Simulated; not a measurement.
Geometry relaxation of HfC

- system: HfC (Fm-3m, 2 atoms in the cell)
- method: DFT PBE, scalar-relativistic, plane waves, PAW, no spin polarisation

The structure was made by swapping elements on the sites of another compound; it need not be a known phase. It belongs to a series of runs on one base structure; here: Ta -> Hf on all its sites, cell and atoms relaxed.

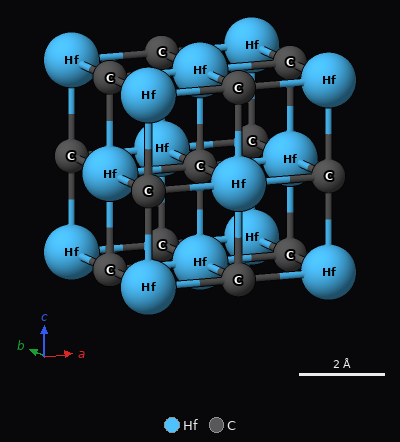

**Figure 1.** The input geometry (ball-and-stick view of the cell 4 times as large as that of the calculation, set on its symmetry axes, seen slightly off an axis). Near neighbours in the crystal (not all of them lie inside the picture): Hf has 6 C at 2.33 Å; C has 6 Hf at 2.33 Å.

## Results in brief

- outcome: converged
- space group (tolerance 0.01 Å): Fm-3m (225)
- electrons treated: 30
- free energy: −15974.1419 eV
- Fermi energy: 20.098 eV
- gap on the k-point mesh: none (metallic)
- pressure: 0.00 GPa
- final volume: 25.16 Å³
- largest force (length of the vector) at the end: under 0.001 eV/Å
- final cell: a = 3.289 Å, b = 3.289 Å, c = 3.289 Å, α = 60.00°, β = 60.00°, γ = 60.00°
- hardware: 1 thread of Arm Neoverse V2, 112 GiB of memory available, shared host
- wall time: 17 s
- peak memory: 0.37 GiB

Spin–orbit coupling is left out, which matters for Hf.

## The input
```yaml
crystal:
  lattice:
    - [0.0, 2.325059352, 2.325059352]
    - [2.325059352, 0.0, 2.325059352]
    - [2.325059352, 2.325059352, 0.0]
  atoms:
    - { symbol: Hf, position: [0.0, 0.0, 0.0] }
    - { symbol: C, position: [0.5, 0.5, 0.5] }
basis:
  ecutwfc: 420
kpoints:
  mp_grid: { grid: [16, 16, 16] }
hamiltonian:
  xc: pbe
scf:
  occupations: { method: gaussian, width: 0.1 }
output:
  forces: true
  stress: true
  eigenvalues: true
  write_density: true
  write_potential: true
  elf: true
  volumetric_format: npy
relax:
  adjacent_minimum: "off"
  f_tol: 0.01
  max_steps: 60
  cell: { stress_tol: 0.1 }
```

Launch command:
```bash
dft run input.yaml --threads 1 --pin off --max-ram 2560MiB --backend cpu --events-out ev --progress --plain --runs-dir out
```

## Log
```
Engine: dft, aarch64-unknown-linux-gnu
Pseudopotentials: kind: paw
Pseudopotential: Hf, paw, valence charge 26, recommended cutoff 420 eV (normal), Hf.paw
Pseudopotential: C, paw, valence charge 4, recommended cutoff 420 eV (normal), C.paw
Functional definition: PBE
  parameter kappa = 0.804
  parameter beta = 0.06672455060314922
  exchange = pbe_x(kappa = kappa, mu = beta*pi^2/3)
  correlation = pbe_c(beta = beta)
Crystal: 2 atoms, lattice volume = 25.138 Å³
Basis set: ecut = 420 eV, 531 PW (Γ), exchange–correlation on 48×48×48 points (8 copies of the dense FFT grid, shifted against one another)
Bands: 19, of which v1, the nominal top of the filled ones, is band 15 counted from 1 (14 counted from 0)
Symmetry: 48 space group operations
Space group: Fm-3m (ITA 225), of the structure as read, at distance tolerance 2.9e-5 Å
k-points: 145 of 4096
Non-local potential: Hf, projectors of the file, l = 0: 3, l = 1: 2, l = 2: 2, l = 3: 3
Non-local potential: C, projectors of the file, l = 0: 2, l = 1: 2, l = 2: 1
PAW form: soft (Blöchl's): semilocal exchange-correlation on the pseudo side does not see the compensation charge
PAW one-centre angular grid: Hf, 590 points (default); XC on 64 Gauss nodes
PAW one-centre angular grid: C, 110 points (default); XC on 64 Gauss nodes
Initial density: superposition of atomic densities (neutral atoms: chi_scale 0, normalization atom), corrected by the library's trained network
Initial wavefunctions: pseudopotential atomic-orbital guess
Functional: x = pbe(κ = 0.804, μ = 0.2195149727645171), c = pbe(β = 0.06672455060314922)
SCF iter   1: F=—  HF=-15974.142162 eV  |F-HF|=—  |Δ(HF+E_count)|=         —  Δρ=1.71e-3  dr2=7.64e-4  ethr=1.77e-3  ⟨swp⟩=4.8  Hψ=11308  notcnv=0
preconditioner: auto → Kerker (q_TF=auto, 2.810 Å⁻¹)  [metal: Δε(μ)=0.026 eV  Ē_g=18.152 eV  σ=0.100 eV  W_gap=0.15  n_scr=14 (ndim 8)  ℏωp=39.2 eV  f_vac=0.000  D(μ)=0.43/eV (n_scr^D=0)]
SCF iter   2: F=—  HF=-15974.141910 eV  |F-HF|=—  |Δ(HF+E_count)|=   2.53e-4  Δρ=7.96e-4  dr2=1.01e-4  ethr=2.55e-6  ⟨swp⟩=2.2  Hψ=5737  notcnv=0
SCF iter   3: F=—  HF=-15974.141929 eV  |F-HF|=—  |Δ(HF+E_count)|=   1.92e-5  Δρ=3.44e-4  dr2=1.20e-5  ethr=3.38e-7  ⟨swp⟩=2.0  Hψ=4727  notcnv=0
SCF iter   4: F=—  HF=-15974.141924 eV  |F-HF|=—  |Δ(HF+E_count)|=   4.66e-6  Δρ=1.78e-4  dr2=3.88e-6  ethr=3.99e-8  ⟨swp⟩=3.0  Hψ=5887  notcnv=0
SCF iter   5: F=—  HF=-15974.141925 eV  |F-HF|=—  |Δ(HF+E_count)|=   7.13e-7  Δρ=4.73e-5  dr2=3.50e-7  ethr=1.29e-8  ⟨swp⟩=2.2  Hψ=4960  notcnv=0
SCF iter   6: F=-15974.141925 eV  HF=-15974.141925 eV  |F-HF|=1.84e-8  |Δ(HF+E_count)|=   3.29e-8  Δρ=5.81e-6  dr2=9.37e-9  ethr=3.33e-10  ⟨swp⟩=10.9  Hψ=22568  notcnv=0
SCF 1 converged in 6 iterations: F = -15974.141925 eV  dr2 = 9.37e-9
  greatest PAW one-centre occupation: 0.998 electrons in one spin orbital (limit 2), on the Hf atom at site 0 (counted from 0), in its partial waves of l = 0
relax step   1: F+E_penalty+E_count = -15974.14192474 eV  Δ(F+E_penalty+E_count) = +0.000e0 eV  max|allowed force component| = 2.603e-29 eV/Å  Δτ_max = 0.0000 Å  P = +0.209 GPa  Ω = 25.138 Å³  (6 SCF iters, dr2 threshold 1.00e-7 eV, accepted)
Crystal: 2 atoms, lattice volume = 25.177 Å³
Initial density: handed on by an earlier stage of this run
Initial wavefunctions: those handed on with the density
iter 1 solved again at ethr=5.88e-8 eV; its pass at ethr=3.10e-3 eV (dr2=1.76e-5 eV) is discarded
SCF iter   1: F=—  HF=-15974.141878 eV  |F-HF|=—  |Δ(HF+E_count)|=         —  Δρ=2.24e-4  dr2=1.55e-5  ethr=5.88e-8  ⟨swp⟩=2.0  Hψ=14414  notcnv=0
preconditioner: auto → Kerker (q_TF=auto, 2.809 Å⁻¹)  [metal: Δε(μ)=0.026 eV  Ē_g=18.153 eV  σ=0.100 eV  W_gap=0.14  n_scr=14 (ndim 8)  ℏωp=39.2 eV  f_vac=0.000  D(μ)=0.43/eV (n_scr^D=0)]
SCF iter   2: F=—  HF=-15974.141873 eV  |F-HF|=—  |Δ(HF+E_count)|=   5.23e-6  Δρ=6.58e-5  dr2=1.27e-6  ethr=5.17e-8  ⟨swp⟩=2.0  Hψ=3426  notcnv=0
SCF iter   3: F=—  HF=-15974.141873 eV  |F-HF|=—  |Δ(HF+E_count)|=   1.88e-7  Δρ=2.00e-5  dr2=9.52e-8  ethr=3.64e-10  ⟨swp⟩=10.5  Hψ=23514  notcnv=0
SCF iter   4: F=-15974.141873 eV  HF=-15974.141873 eV  |F-HF|=2.57e-8  |Δ(HF+E_count)|=  1.95e-10  Δρ=1.56e-5  dr2=6.52e-8  ethr=3.17e-10  ⟨swp⟩=8.5  Hψ=17983  notcnv=0
SCF 2 converged in 4 iterations: F = -15974.141873 eV  dr2 = 6.52e-8
relax step   2: F+E_penalty+E_count = -15974.14187285 eV  Δ(F+E_penalty+E_count) = +5.189e-5 eV  max|allowed force component| = 7.363e-30 eV/Å  Δτ_max = 0.0000 Å  P = -0.156 GPa  Ω = 25.177 Å³  energy of the carried Pulay correction = -5.835e-5 eV  (4 SCF iters, dr2 threshold 1.09e-7 eV, accepted)
Crystal: 2 atoms, lattice volume = 25.160 Å³
iter 1 solved again at ethr=1.12e-8 eV; its pass at ethr=3.10e-3 eV (dr2=3.36e-6 eV) is discarded
SCF iter   1: F=—  HF=-15974.141909 eV  |F-HF|=—  |Δ(HF+E_count)|=         —  Δρ=9.79e-5  dr2=2.93e-6  ethr=1.12e-8  ⟨swp⟩=2.0  Hψ=14414  notcnv=0
SCF iter   2: F=—  HF=-15974.141906 eV  |F-HF|=—  |Δ(HF+E_count)|=   2.58e-6  Δρ=2.64e-5  dr2=2.00e-7  ethr=9.77e-9  ⟨swp⟩=2.0  Hψ=3425  notcnv=0
SCF iter   3: F=-15974.141906 eV  HF=-15974.141906 eV  |F-HF|=3.52e-9  |Δ(HF+E_count)|=   4.82e-8  Δρ=5.07e-6  dr2=3.80e-9  ethr=2.02e-10  ⟨swp⟩=9.1  Hψ=19572  notcnv=0
SCF 3 converged in 3 iterations: F = -15974.141906 eV  dr2 = 3.80e-9
relax step   3: F+E_penalty+E_count = -15974.14190590 eV  Δ(F+E_penalty+E_count) = -3.304e-5 eV  max|allowed force component| = 5.522e-30 eV/Å  Δτ_max = 0.0000 Å  P = -0.000 GPa  Ω = 25.160 Å³  energy of the carried Pulay correction = -3.341e-5 eV  (3 SCF iters, dr2 threshold 6.07e-8 eV, accepted)
Initial wavefunctions: pseudopotential atomic-orbital guess (no wavefunctions were taken with the density)
iter 1 solved again at ethr=5.05e-9 eV; its pass at ethr=3.10e-3 eV (dr2=1.52e-6 eV) is discarded
SCF iter   1: F=—  HF=-15974.141940 eV  |F-HF|=—  |Δ(HF+E_count)|=         —  Δρ=6.17e-6  dr2=4.98e-9  ethr=5.05e-9  ⟨swp⟩=4.2  Hψ=21420  notcnv=0
preconditioner: auto → Kerker (q_TF=auto, 2.809 Å⁻¹)  [metal: Δε(μ)=0.026 eV  Ē_g=18.154 eV  σ=0.100 eV  W_gap=0.14  n_scr=14 (ndim 8)  ℏωp=39.2 eV  f_vac=0.000  D(μ)=0.43/eV (n_scr^D=0)]
SCF iter   2: F=—  HF=-15974.141938 eV  |F-HF|=—  |Δ(HF+E_count)|=   2.03e-6  Δρ=4.04e-6  dr2=3.62e-9  ethr=1.66e-11  ⟨swp⟩=2.9  Hψ=5748  notcnv=0
SCF iter   3: F=—  HF=-15974.141938 eV  |F-HF|=—  |Δ(HF+E_count)|=   1.14e-9  Δρ=2.37e-6  dr2=1.32e-9  ethr=1.21e-11  ⟨swp⟩=2.1  Hψ=3969  notcnv=0
SCF iter   4: F=—  HF=-15974.141938 eV  |F-HF|=—  |Δ(HF+E_count)|=  7.28e-11  Δρ=6.59e-7  dr2=9.62e-11  ethr=4.41e-12  ⟨swp⟩=2.1  Hψ=4922  notcnv=0
SCF iter   5: F=-15974.141938 eV  HF=-15974.141938 eV  |F-HF|=3.64e-12  |Δ(HF+E_count)|=  8.19e-11  Δρ=2.71e-7  dr2=1.76e-11  ethr=1.00e-12  ⟨swp⟩=6.8  Hψ=14761  notcnv=0
SCF 4 converged in 5 iterations: F = -15974.141938 eV  dr2 = 1.76e-11
relax step   4: F+E_penalty+E_count = -15974.14193823 eV  Δ(F+E_penalty+E_count) = -3.233e-5 eV  max|allowed force component| = 4.207e-30 eV/Å  Δτ_max = 0.0000 Å  P = +0.001 GPa  Ω = 25.160 Å³  stress off target by 1.40e-3 GPa  SCF on the basis re-selected at this cell (its energy is not comparable with the rows above)  (5 SCF iters)
```

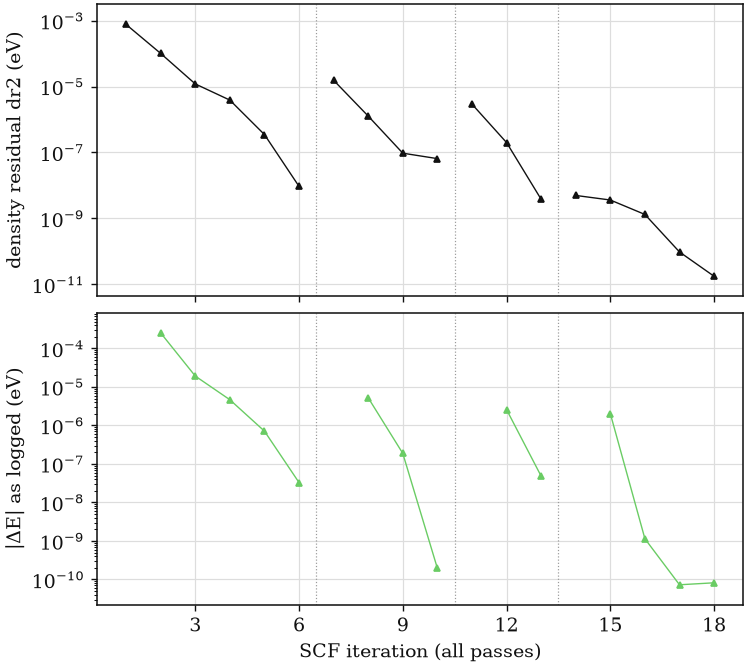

**Figure 2.** Convergence of the self-consistent field: density residual dr2 and size of the energy change against the SCF iteration. The dotted lines part the SCF passes of the relaxation: geometry steps, rejected trials and re-solves on a re-selected basis. The passes take 6, 4, 3 and 5 iterations.

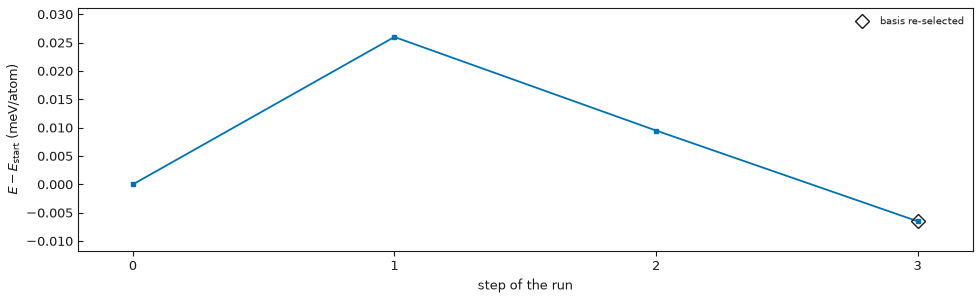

**Figure 3.** Progress of the relaxation, step by step (the first geometry is step 0 here and step 1 in the log). The energy rises by next to nothing (0.0 meV per atom) in 2 geometry steps. All forces vanish by symmetry, so only the cell relaxes. The pressure goes from 0.21 to 0.00 GPa. No atom moves by more than 0.005 Å relative to the cell. A last SCF at the same geometry on a re-selected plane-wave basis shifts the energy by next to nothing (0.0 meV per atom).

```
basis re-selected at this cell: Δ(F+E_penalty+E_count) = -3.233e-5 eV, ΔP = +0.001 GPa vs the last step (what re-selecting the basis moved, of the pressure what is left beyond the Pulay correction that the steps carried, after the strain that the cell walked since its last selection, with what the two solves' SCF thresholds leave and, on support functions, any second-order correction that the steps lacked; it is no measure of the basis error at this ecutwfc). This SCF's stress stands 1.40e-3 GPa from its target on what of the cell is left free (relax.cell.stress_tol is 1.00e-1 GPa) and its largest allowed force component is 4.21e-30 eV/Å (relax.f_tol is 1.00e-2 eV/Å): within both
SCF converged after 5 iterations
Free energy (F): -15974.141938 eV
Harris-Foulkes:  -15974.141938 eV  (|F-HF|=3.64e-12)
Internal energy: -15974.139771 eV  (E = F + TS)
E sigma→0 (E₀):  -15974.140855 eV
Entropy (-TS):   -0.002167 eV (-1.084 meV/atom)
Fermi energy:    20.098135 eV
--- Per-component energies (eV) ---
  E_band       = 111.011751
  E_kinetic    = 511.332326
  E_local      = -4989.615006  (includes V_loc(G=0)·N_el)
  E_nonlocal   = -1216.960592
  E_hartree    = 2358.468444
  E_xc         = -348.931739
  E_vxc        = -326.967541  (∫ρ·V_xc dr)
  E_paw        = -7026.683692  (= ΣΔE_a)
  E_vpaw       = 1416.285891  (= ΣTr[D̂ρ^β])
  E_aug_tail   = 0.000006  (compensation charges beyond the density's cutoff)
  E_ewald      = -5261.749517
  E_smearing   = -0.002167  (= −TS)
  E_closure    = -0.000000  (closes the sum)
  Σ components = -15974.141938   (vs F -15974.141938, Δ=0.00e0)
--- Forces (eV/Å), atoms counted from 1 ---
  atom   1  Hf    -0.00000000    -0.00000000    -0.00000000
  atom   2  C      0.00000000    -0.00000000    -0.00000000
  max |Σ_I F_I| component: 3.42e-30 eV/Å
--- Stress (GPa, compression-positive) ---
        0.001404      -0.000000      -0.000000
       -0.000000       0.001404      -0.000000
       -0.000000      -0.000000       0.001404
  P = ⅓ Tr σ = 0.0014 GPa (0.014 kbar)
--- Band table (eV; the first three rows and the last of 145) ---
  k-point 0: bands = ["-41.0252", "-9.4802", "-9.4802", "-9.4802", "7.7820", "9.0119", "9.0206", "9.0206", "9.0206", "9.1010", "9.1010", "9.1010", "21.1494", "21.1494", "21.1494", "21.4692", "21.4692", "21.4692", "23.4666"]
  k-point 1: bands = ["-41.0237", "-9.5076", "-9.4828", "-9.4828", "7.8773", "9.0134", "9.0228", "9.0229", "9.0229", "9.0989", "9.0989", "9.1011", "20.3809", "20.6216", "20.6216", "21.6969", "21.6969", "21.9902", "23.9677"]
  k-point 2: bands = ["-41.0194", "-9.5848", "-9.4903", "-9.4903", "8.1512", "9.0174", "9.0295", "9.0295", "9.0342", "9.0929", "9.0929", "9.1014", "19.3208", "19.8129", "19.8129", "22.0331", "22.0331", "22.4157", "25.0345"]
  k-point 144: bands = ["-40.9717", "-9.8938", "-9.8938", "-9.7240", "9.0024", "9.0442", "9.0495", "9.0495", "9.0699", "9.0762", "9.0762", "10.4959", "17.1219", "17.3757", "17.3757", "23.7652", "23.7652", "26.8198", "27.1469"]
--- Relaxed structure (3 steps of the walk, 3 accepted, 1 SCFs on fresh bases) ---
  F+E_penalty+E_count = -15974.14193823 eV   max|allowed force component| = 4.207e-30 eV/Å   (the final SCF, on the basis selected at the relaxed cell)
  cell:  # Å, volume = 25.1604 Å³
    - [1.8914516093058884e-34, 2.32574717860491, 2.32574717860491]
    - [2.32574717860491, 2.9298389189149636e-34, 2.32574717860491]
    - [2.32574717860491, 2.32574717860491, 9.99761503549161e-35]
  atoms:
    - { symbol: Hf, position: [-5.349668836108773e-35, 3.1062593241917446e-35, 2.761119399281254e-35] }
    - { symbol: C, position: [0.5, 0.5, 0.5] }
```

## Trajectory as extended XYZ (Å, eV, eV/Å), 4 frames, from step=1 to step=4
```
2
Lattice="0.0000 2.3251 2.3251 2.3251 0.0000 2.3251 2.3251 2.3251 0.0000" Properties=species:S:1:pos:R:3:forces:R:3 step=1 energy=-15974.14192 pressure_GPa=0.21
Hf    0.0000    0.0000    0.0000    0.0000   0.0000   0.0000
C     2.3251    2.3251    2.3251    0.0000   0.0000   0.0000
2
Lattice="0.0000 2.3263 2.3263 2.3263 0.0000 2.3263 2.3263 2.3263 0.0000" Properties=species:S:1:pos:R:3:forces:R:3 step=2 energy=-15974.14187 pressure_GPa=-0.16
Hf    0.0000    0.0000    0.0000    0.0000   0.0000   0.0000
C     2.3263    2.3263    2.3263    0.0000   0.0000   0.0000
2
Lattice="0.0000 2.3257 2.3257 2.3257 0.0000 2.3257 2.3257 2.3257 0.0000" Properties=species:S:1:pos:R:3:forces:R:3 step=3 energy=-15974.14191 pressure_GPa=-0.00
Hf    0.0000    0.0000    0.0000    0.0000   0.0000   0.0000
C     2.3257    2.3257    2.3257    0.0000   0.0000   0.0000
2
Lattice="0.0000 2.3257 2.3257 2.3257 0.0000 2.3257 2.3257 2.3257 0.0000" Properties=species:S:1:pos:R:3:forces:R:3 step=4 energy=-15974.14194 pressure_GPa=0.00
Hf    0.0000    0.0000    0.0000    0.0000   0.0000   0.0000
C     2.3257    2.3257    2.3257    0.0000   0.0000   0.0000
```

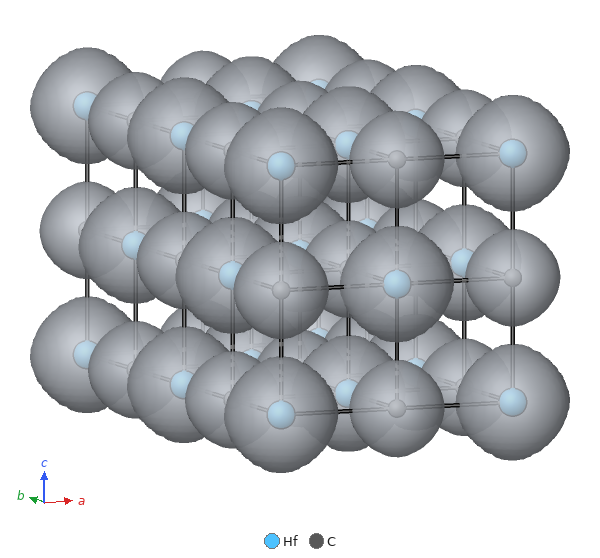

**Figure 4.** Isosurface of the valence charge density (pseudo) at 0.6 e/Å³ (grey), seen slightly off an axis. Sticks mark near contacts. The outline is the cell set on symmetry axes. At this value the density breaks into separate islands; it holds about 85 % of the electrons treated as valence (semicore included). It is pinched off along the Hf–C (2.33 Å) contacts. On the grid the lowest density along these lines, outside the cores, is 0.48 e/Å³ (Hf–C, 2.33 Å). The fields are those of the smooth PAW valence density.

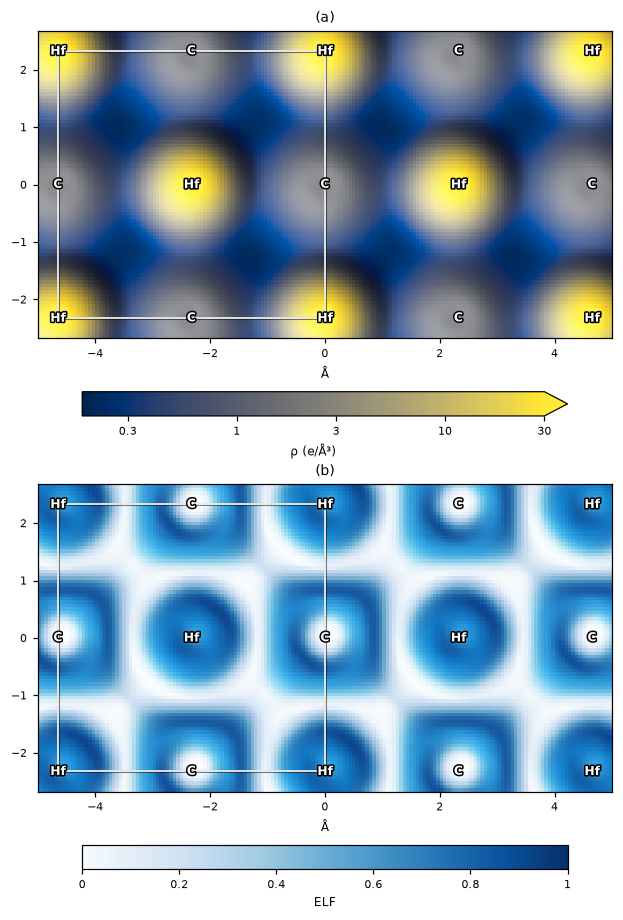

**Figure 5.** (a) valence charge density (pseudo); (b) electron localisation function on the (100) plane of the conventional cell. Atoms in the plane: Hf and C. Hf–C (2.33 Å): ρ is about 0.49 e/Å³ halfway; the ELF is about 0.25 at the midpoint (no shared pair; the contact is polar). Away from the nuclei the density in this plane falls to 0.18 e/Å³ at its lowest. The strong features right at Hf lie inside the PAW spheres (semicore, d or f shells) and say nothing about bonding.

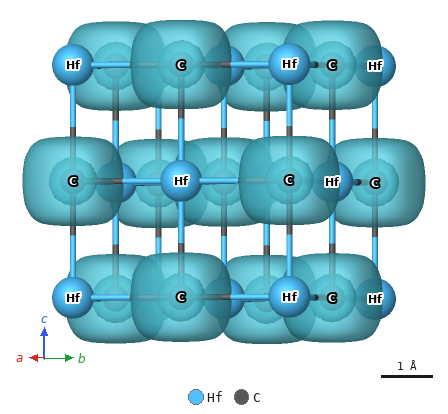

**Figure 6.** Isosurface of the electron localisation function at 0.65 (cyan), seen at an oblique angle. Only the valence region is drawn (cores and ρ < 0.01 e/Å³ removed). Sticks mark near contacts. The outline is the cell set on symmetry axes. Along the contacts the grid gives the following. Hf–C (2.33 Å): the ELF is about 0.25 at the midpoint; a polar contact without a shared pair, in a metal.
